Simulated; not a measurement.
MnAlGe: geometry relaxation (part 1 of 2)

MnAlGe (6 atoms in the cell), computed with DFT PBE, scalar-relativistic, plane waves, PAW, spin-polarised.

The structure derives from an entry of the Crystallography Open Database. Figures and captions count atoms from 1; the log counts them from 0 in places.

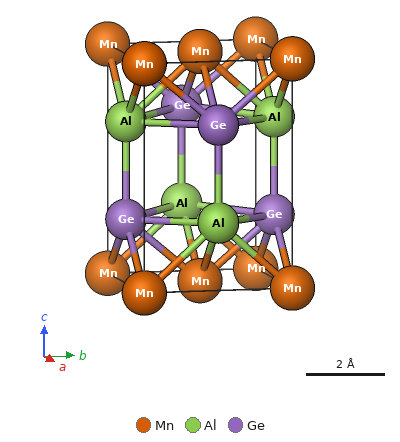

*The structure as given in the input (ball-and-stick view of the cell of the calculation, seen slightly off an axis).*

### Key numbers

```csv
quantity,value
outcome,converged
space group (tolerance 0.01 Å),P4/nmm (129)
electrons treated,64
free energy,−17463.8299 eV
Fermi energy,12.476 eV
gap on the k-point mesh,none (metallic)
net moment of the cell,4.02 μB
integrated absolute moment,4.55 μB
pressure,−1.64 GPa
final volume,90.89 Å³
field gradient V_zz (10²¹ V/m²),"Mn −0.62, Mn −0.62, Al −2.21, Al −2.21, Ge −7.71, Ge −7.71"
largest force (length of the vector) at the end,0.009 eV/Å
final cell,"a = 3.914 Å, b = 3.914 Å, c = 5.933 Å, α = 90.00°, β = 90.00°, γ = 90.00°"
hardware,"2 threads of Intel Xeon (Granite Rapids), 96 GiB of memory available, shared host"
wall time,43 s (CPU time 83 s)
peak memory,0.91 GiB
```

### Notes

Warnings of the run: the SCF threshold is looser than advised for the printed stress.

### Input file
```yaml
crystal:
  lattice:
    - [3.914, 0.0, 0.0]
    - [0.0, 3.914, 0.0]
    - [0.0, 0.0, 5.933]
  atoms:
    - { symbol: Mn, position: [0.0, 0.0, 0.0], spin: 2.21 }
    - { symbol: Mn, position: [0.5, 0.5, 0.0], spin: 2.21 }
    - { symbol: Al, position: [0.5, 0.0, 0.7050747267] }
    - { symbol: Al, position: [0.0, 0.5, 0.2949252733] }
    - { symbol: Ge, position: [0.5, 0.0, 0.2783406198] }
    - { symbol: Ge, position: [0.0, 0.5, 0.7216593802] }
basis:
  ecutwfc: 420
  ecutrho_ratio: 4
kpoints:
  mp_grid: { grid: [10, 10, 8] }
hamiltonian:
  xc: pbe
scf:
  occupations: { method: gaussian, width: 0.05 }
output:
  forces: true
  stress: true
  eigenvalues: true
  populations: true
  efg:
    contact_densities: true
    quadrupole_moments_barn: { Mn: 0.33, Ge: -0.196, Al: 0.1466 }
magnetization:
  spin_polarized: true
relax:
  f_tol: 0.01
  max_steps: 40
```

Launch command:
```bash
dft run input.yaml --threads 2 --pin off --max-ram 5120MiB --backend cpu --events-out ev --progress --plain --runs-dir out
```

### What the program printed
```
Warning: output.stress: scf.convergence.dr2_threshold = 1e-7 eV (the SCF's general default) is looser than the 6e-10 eV advised for a printed stress (1e-10 eV for each atom of the cell: 6). What an SCF threshold leaves in a stress goes as its square root, and in the free energy as the threshold itself, and one threshold admits the most on a small cell: of the crystals measured, under no hybrid functional and no lock of the moments, on runs that ended without the residual-converged pass, on stresses that held no estimate of that error, the worst erred by over 100 MPa in a component at 1e-7 eV an atom and by under 5 at 1e-10. Every solve of this run answers to scf.convergence.dr2_threshold, and the tensor of one is reported: a single SCF on the reported geometry and on this run's grids (its basis.xc_grid and basis.ecutrho_ratio typed), with scf.convergence.dr2_threshold at 6e-10 eV or tighter, prints it and tightens no other solve. Else set scf.convergence.dr2_threshold to 6e-10 eV or tighter. The threshold is an SCF's pass mark: one that does not reach it within its budget of iterations ends unconverged, or closes short of it on a stop that the run arms, and scf.convergence.dr2_threshold's page says what that costs each kind of run
Engine: dft, x86_64-unknown-linux-gnu
Pseudopotentials: kind: paw
Pseudopotential: Mn, paw, valence charge 15, recommended cutoff 420 eV (normal), Mn.paw
Pseudopotential: Al, paw, valence charge 3, recommended cutoff 420 eV (normal), Al.paw
Pseudopotential: Ge, paw, valence charge 14, recommended cutoff 420 eV (normal), Ge.paw
Functional definition: PBE
  parameter kappa = 0.804
  parameter beta = 0.06672455060314922
  exchange = pbe_x(kappa = kappa, mu = beta*pi^2/3)
  correlation = pbe_c(beta = beta)
Crystal: 6 atoms, lattice volume = 90.890 Å³
Basis set: ecut = 420 eV, 1787 PW (Γ), exchange–correlation on 54×54×80 points (8 copies of the dense FFT grid, shifted against one another)
Bands: 42, of which v1, the nominal top of the filled ones, is band 32 counted from 1 (31 counted from 0)
Symmetry: 16 space group operations
Space group: P4/nmm (ITA 129), of the structure as read, at distance tolerance 4.5e-5 Å
Magnetic group: BNS 129.411 (UNI 1071), of the structure as read, at distance tolerance 4.5e-5 Å
k-points: 105 of 800
Non-local potential: Mn, projectors of the file, l = 0: 3, l = 1: 2, l = 2: 3, l = 3: 1
Non-local potential: Al, projectors of the file, l = 0: 2, l = 1: 2, l = 2: 1
Non-local potential: Ge, projectors of the file, l = 0: 2, l = 1: 2, l = 2: 3, l = 3: 1
PAW form: soft (Blöchl's): semilocal exchange-correlation on the pseudo side does not see the compensation charge
PAW one-centre angular grid: Mn, 590 points (default); XC on 64 Gauss nodes
PAW one-centre angular grid: Al, 110 points (default); XC on 64 Gauss nodes
PAW one-centre angular grid: Ge, 590 points (default); XC on 64 Gauss nodes
Initial density: superposition of atomic densities (chi_scale 0.1, normalization cell)
Starting moments: Σ|m| = 4.42 μB on 2 of 6 sites
Initial wavefunctions: pseudopotential atomic-orbital guess
Functional: x = pbe(κ = 0.804, μ = 0.2195149727645171), c = pbe(β = 0.06672455060314922)
SCF iter   1: F=—  HF=-17462.852358 eV  |F-HF|=—  |Δ(HF+E_count)|=         —  Δρ=2.94e-2 (↑2.94e-2 ↓2.63e-2)  dr2=2.59e0  dr2_m=1.56e-1  M=3.751 μB ∫|m|=4.375 μB  β_m=0.30  ethr=3.10e-3  ⟨swp⟩=6.5  Hψ=33125  notcnv=0  defer=13
Mixer restart at iter 1: flushing history
preconditioner: auto → Kerker (q_TF=auto, 2.573 Å⁻¹)  [metal: Δε(μ)=0.004 eV  Ē_g=15.203 eV  σ=0.050 eV  W_gap=0.04  n_scr=28 (ndim 8)  ℏωp=27.0 eV  f_vac=0.000  D(μ)=3.39/eV (n_scr^D=28)]
spin=Collinear: Kerker preconditioning applied to the charge; magnetization (m = ρ↑ − ρ↓) channel mixes plain (no charge-response kernel on spin).
SCF iter   2: F=—  HF=-17462.446629 eV  |F-HF|=—  |Δ(HF+E_count)|=   4.06e-1  Δρ=1.80e-2 (↑1.75e-2 ↓1.80e-2)  dr2=2.35e0  dr2_m=8.18e-2  M=3.808 μB ∫|m|=4.432 μB  β_m=0.42  ethr=3.10e-3  ⟨swp⟩=2.0  Hψ=12106  notcnv=0  defer=751
SCF iter   3: F=—  HF=-17463.232215 eV  |F-HF|=—  |Δ(HF+E_count)|=   7.86e-1  Δρ=1.56e-2 (↑1.51e-2 ↓1.56e-2)  dr2=2.39e0  dr2_m=3.67e-2  M=3.810 μB ∫|m|=4.418 μB  β_m=0.38  ethr=3.10e-3  ⟨swp⟩=2.0  Hψ=10102  notcnv=0  defer=762
SCF iter   4: F=—  HF=-17463.941779 eV  |F-HF|=—  |Δ(HF+E_count)|=   7.10e-1  Δρ=8.41e-3 (↑7.61e-3 ↓8.41e-3)  dr2=8.38e-1  dr2_m=1.05e-2  M=3.783 μB ∫|m|=4.332 μB  β_m=0.65  ethr=3.10e-3  ⟨swp⟩=2.4  Hψ=11749  notcnv=0  defer=750
SCF iter   5: F=—  HF=-17463.640944 eV  |F-HF|=—  |Δ(HF+E_count)|=   3.01e-1  Δρ=8.85e-3 (↑8.85e-3 ↓8.39e-3)  dr2=2.54e-1  dr2_m=1.40e-3  M=3.831 μB ∫|m|=4.295 μB  β_m=0.83  ethr=1.31e-3  ⟨swp⟩=3.0  Hψ=14264  notcnv=0  defer=695
SCF iter   6: F=—  HF=-17463.817449 eV  |F-HF|=—  |Δ(HF+E_count)|=         —  Δρ=7.15e-3 (↑1.67e-3 ↓7.15e-3)  dr2=6.91e-2  dr2_m=8.42e-3  M=3.965 μB ∫|m|=4.450 μB  β_m=0.83  ethr=3.98e-4  ⟨swp⟩=2.5  Hψ=13323  notcnv=0  defer=696
Mixer restart at iter 6: flushing history
SCF iter   7: F=—  HF=-17463.844675 eV  |F-HF|=—  |Δ(HF+E_count)|=   2.72e-2  Δρ=7.66e-3 (↑7.66e-3 ↓2.06e-3)  dr2=2.37e-2  dr2_m=1.58e-2  M=4.050 μB ∫|m|=4.566 μB  β_m=0.76  ethr=1.08e-4  ⟨swp⟩=2.6  Hψ=17371  notcnv=0  defer=694
SCF iter   8: F=—  HF=-17463.831048 eV  |F-HF|=—  |Δ(HF+E_count)|=   1.36e-2  Δρ=2.22e-3 (↑8.81e-4 ↓2.22e-3)  dr2=1.34e-2  dr2_m=4.60e-4  M=4.021 μB ∫|m|=4.532 μB  β_m=0.77  ethr=3.71e-5  ⟨swp⟩=2.1  Hψ=17721  notcnv=0  defer=697
SCF iter   9: F=—  HF=-17463.830346 eV  |F-HF|=—  |Δ(HF+E_count)|=   7.02e-4  Δρ=7.90e-4 (↑7.90e-4 ↓6.38e-4)  dr2=4.49e-4  dr2_m=2.88e-4  M=4.035 μB ∫|m|=4.556 μB  β_m=0.60  ethr=2.09e-5  ⟨swp⟩=2.9  Hψ=14978  notcnv=0  defer=697
SCF iter  10: F=—  HF=-17463.829662 eV  |F-HF|=—  |Δ(HF+E_count)|=   6.84e-4  Δρ=5.67e-4 (↑5.67e-4 ↓1.51e-4)  dr2=3.08e-4  dr2_m=4.95e-5  M=4.039 μB ∫|m|=4.563 μB  β_m=0.80  ethr=7.02e-7  ⟨swp⟩=2.0  Hψ=13574  notcnv=0  defer=697
SCF iter  11: F=—  HF=-17463.829711 eV  |F-HF|=—  |Δ(HF+E_count)|=   4.91e-5  Δρ=2.59e-4 (↑2.59e-4 ↓5.65e-5)  dr2=5.93e-5  dr2_m=1.27e-5  M=4.038 μB ∫|m|=4.562 μB  β_m=0.87  ethr=4.82e-7  ⟨swp⟩=2.7  Hψ=13356  notcnv=0  defer=697
SCF iter  12: F=—  HF=-17463.829703 eV  |F-HF|=—  |Δ(HF+E_count)|=   7.95e-6  Δρ=2.97e-5 (↑2.97e-5 ↓1.59e-5)  dr2=8.15e-7  dr2_m=3.07e-7  M=4.038 μB ∫|m|=4.562 μB  β_m=0.93  ethr=9.26e-8  ⟨swp⟩=3.0  Hψ=15761  notcnv=0  defer=697
SCF iter  13: F=-17463.829702 eV  HF=-17463.829703 eV  |F-HF|=1.09e-6  |Δ(HF+E_count)|=   8.70e-8  Δρ=1.61e-5 (↑1.61e-5 ↓1.57e-5)  dr2=1.20e-6  dr2_m=2.41e-9  M=4.038 μB ∫|m|=4.562 μB  ethr=1.27e-9  ⟨swp⟩=8.3  Hψ=36004  notcnv=0
SCF 1 converged in 13 iterations: F = -17463.829702 eV  dr2 = 1.20e-6
  greatest PAW one-centre occupation: 1.001 electrons in one spin orbital (limit 2), on the Mn atom at site 1 (counted from 0), in its partial waves of l = 1
relax step   1: F+E_penalty+E_count = -17463.82970173 eV  Δ(F+E_penalty+E_count) = +0.000e0 eV  max|allowed force component| = 4.514e-2 eV/Å  Δτ_max = 0.0000 Å  (13 SCF iters, dr2 threshold 2.50e-6 eV, accepted)
Initial density: handed on by an earlier stage of this run
Starting moments: Σ|m| = 4.42 μB on 2 of 6 sites; this step starts from the density that it was given
Initial wavefunctions: those handed on with the density
iter 1 solved again at ethr=8.16e-8 eV; its pass at ethr=3.10e-3 eV (dr2=5.22e-5 eV) is discarded
SCF iter   1: F=—  HF=-17463.829945 eV  |F-HF|=—  |Δ(HF+E_count)|=         —  Δρ=4.70e-4 (↑4.70e-4 ↓3.12e-4)  dr2=5.19e-5  dr2_m=1.17e-4  M=4.025 μB ∫|m|=4.548 μB  β_m=0.65  ethr=8.16e-8  ⟨swp⟩=1.7  Hψ=23467  notcnv=0  defer=682
preconditioner: auto → Kerker (q_TF=auto, 2.306 Å⁻¹)  [metal: Δε(μ)=0.005 eV  Ē_g=15.329 eV  σ=0.050 eV  W_gap=0.06  n_scr=20 (ndim 8)  ℏωp=27.0 eV  f_vac=0.000  D(μ)=2.37/eV (n_scr^D=16)]
spin=Collinear: Kerker preconditioning applied to the charge; magnetization (m = ρ↑ − ρ↓) channel mixes plain (no charge-response kernel on spin).
SCF iter   2: F=—  HF=-17463.829926 eV  |F-HF|=—  |Δ(HF+E_count)|=   1.94e-5  Δρ=1.94e-4 (↑8.32e-5 ↓1.94e-4)  dr2=3.21e-5  dr2_m=1.37e-5  M=4.025 μB ∫|m|=4.547 μB  β_m=0.60  ethr=8.11e-8  ⟨swp⟩=2.0  Hψ=13191  notcnv=0  defer=683
SCF iter   3: F=—  HF=-17463.829943 eV  |F-HF|=—  |Δ(HF+E_count)|=   1.71e-5  Δρ=1.26e-4 (↑1.26e-4 ↓1.04e-4)  dr2=1.35e-5  dr2_m=1.00e-5  M=4.023 μB ∫|m|=4.545 μB  β_m=0.80  ethr=5.01e-8  ⟨swp⟩=2.0  Hψ=14860  notcnv=0  defer=682
SCF iter   4: F=—  HF=-17463.829944 eV  |F-HF|=—  |Δ(HF+E_count)|=   1.68e-6  Δρ=4.57e-5 (↑4.57e-5 ↓2.30e-5)  dr2=9.04e-6  dr2_m=1.48e-7  M=4.022 μB ∫|m|=4.544 μB  β_m=0.90  ethr=2.12e-8  ⟨swp⟩=2.0  Hψ=11026  notcnv=0  defer=681
SCF iter   5: F=—  HF=-17463.829941 eV  |F-HF|=—  |Δ(HF+E_count)|=   3.06e-6  Δρ=2.24e-5 (↑1.21e-5 ↓2.24e-5)  dr2=8.03e-7  dr2_m=3.15e-8  M=4.022 μB ∫|m|=4.543 μB  β_m=0.95  ethr=1.41e-8  ⟨swp⟩=2.0  Hψ=11427  notcnv=0  defer=682
SCF iter   6: F=—  HF=-17463.829943 eV  |F-HF|=—  |Δ(HF+E_count)|=   1.42e-6  Δρ=6.09e-6 (↑3.23e-6 ↓6.09e-6)  dr2=7.12e-8  dr2_m=2.16e-9  M=4.023 μB ∫|m|=4.544 μB  β_m=0.97  ethr=1.25e-9  ⟨swp⟩=2.5  Hψ=15280  notcnv=0  defer=681
SCF iter   7: F=—  HF=-17463.829943 eV  |F-HF|=—  |Δ(HF+E_count)|=   1.47e-7  Δρ=2.29e-6 (↑1.36e-6 ↓2.29e-6)  dr2=1.30e-8  dr2_m=4.36e-10  M=4.023 μB ∫|m|=4.544 μB  β_m=0.79  ethr=1.11e-10  ⟨swp⟩=2.0  Hψ=15009  notcnv=0  defer=681
SCF iter   8: F=-17463.829943 eV  HF=-17463.829943 eV  |F-HF|=7.97e-8  |Δ(HF+E_count)|=   1.73e-8  Δρ=4.21e-6 (↑3.82e-6 ↓4.21e-6)  dr2=8.64e-8  dr2_m=1.95e-10  M=4.023 μB ∫|m|=4.544 μB  ethr=2.03e-11  ⟨swp⟩=5.0  Hψ=28522  notcnv=0
SCF 2 converged in 8 iterations: F = -17463.829943 eV  dr2 = 8.64e-8
relax step   2: F+E_penalty+E_count = -17463.82994282 eV  Δ(F+E_penalty+E_count) = -2.411e-4 eV  max|allowed force component| = 8.969e-3 eV/Å  Δτ_max = 0.0030 Å  (8 SCF iters, dr2 threshold 1.27e-7 eV, accepted)
iter 1 solved again at ethr=5.20e-12 eV; its pass at ethr=3.10e-3 eV (dr2=3.33e-9 eV) is discarded
SCF iter   1: F=—  HF=-17463.829943 eV  |F-HF|=—  |Δ(HF+E_count)|=         —  Δρ=9.31e-7 (↑6.69e-7 ↓9.31e-7)  dr2=3.33e-9  dr2_m=3.27e-11  M=4.023 μB ∫|m|=4.544 μB  β_m=0.65  ethr=5.20e-12  ⟨swp⟩=1.0  Hψ=22680  notcnv=0
spin=Collinear: Kerker preconditioning applied to the charge; magnetization (m = ρ↑ − ρ↓) channel mixes plain (no charge-response kernel on spin).
SCF iter   2: F=-17463.829943 eV  HF=-17463.829943 eV  |F-HF|=2.20e-8  |Δ(HF+E_count)|=   6.21e-9  Δρ=2.26e-6 (↑1.51e-6 ↓2.26e-6)  dr2=2.44e-8  dr2_m=1.84e-10  M=4.023 μB ∫|m|=4.544 μB  ethr=5.20e-12  ⟨swp⟩=1.0  Hψ=21602  notcnv=0
SCF 3 converged in 2 iterations: F = -17463.829943 eV  dr2 = 2.44e-8
relax step   3: F+E_penalty+E_count = -17463.82994288 eV  Δ(F+E_penalty+E_count) = -5.205e-8 eV  max|allowed force component| = 8.993e-3 eV/Å  Δτ_max = 0.0000 Å  (2 SCF iters, accepted)
```

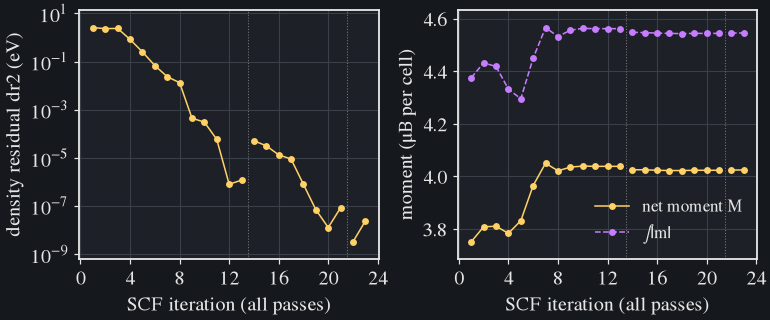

*Convergence of the self-consistent field: density residual dr2 and magnetic moment against the SCF iteration. The dotted lines part the SCF passes of the relaxation: geometry steps, rejected trials and re-solves on a re-selected basis.*

The passes take 13, 8 and 2 iterations. The net moment goes from 3.8 to 4.0 μB per cell.
